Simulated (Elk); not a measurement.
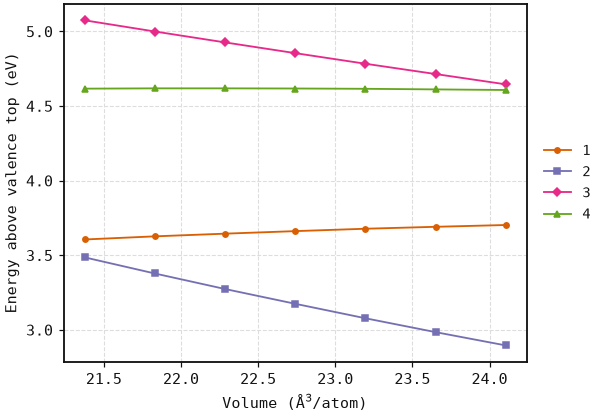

Lowest conduction level at each named k point, counted from the valence-band top at Γ. The curves are numbered.

System: zincblende MgS, space group F-43m, 2 atoms in the primitive cell. The cell is scaled uniformly. Level of theory: LDA, all-electron APW+lo, no spin polarisation, no spin-orbit coupling, 8×8×8 k mesh; code Elk 11.2.3 (patched build).

Which curve belongs to which k point: K, L, X and Γ?

1 is X; 2 is Γ; 3 is L; 4 is K. Γ falls by 0.59 eV, X rises by 0.10 eV, K stays within 0.01 eV and L falls by 0.43 eV.

Which of these conduction levels is lowest, and does that change?

The lowest is the one at Γ, over the whole range, so among these points the gap stays direct.

LDA, GGA and most meta-GGA functionals understate gaps. The usual form of MgS is rocksalt.

Timing: 7 timed runs behind this (LDA equation of state; inputs of 2 atoms) took 99 s to 2.1 min of wall time each (median 1.8 min), on 2 threads of Intel Xeon Platinum 8488C (Sapphire Rapids). Launch command: `OMP_NUM_THREADS=2 elk`. The hosts were shared, so the times are rough.
